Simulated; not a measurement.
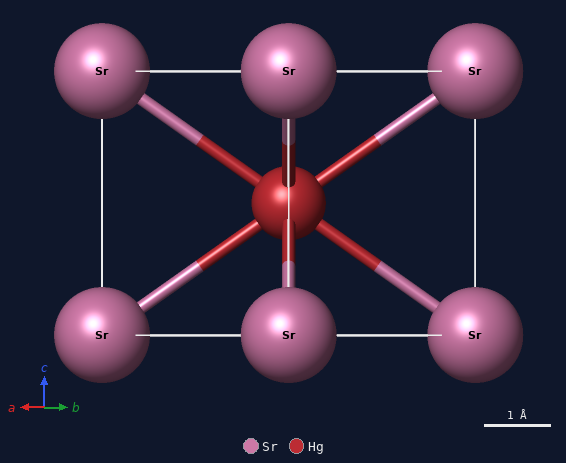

Drawn in the ball-and-stick manner and seen along [110]. The outline marks the conventional unit cell.

The box has a = 4.00 Å, b = 4.00 Å, c = 4.00 Å, α = 90.00°, β = 90.00°, γ = 90.00°.

The composition is SrHg.

### To which atoms is each Hg bonded?

Each Hg has eight Sr in a cubic arrangement at about 3.5 Å.

### Is the bonded network molecular, chain-like, layered or three-dimensional?

The bonds build a three-dimensional framework.

Its origin is a structure listed in the Materials Project, with elements exchanged, so it need not be a known form of the compound. The cell was then strained or its atoms displaced on purpose. The program was used for an electronic-structure calculation on it.

Run time: the PBE single point behind this (2 atoms in its input) took 8.6 s on one thread (processor not recorded). The program was a development build.
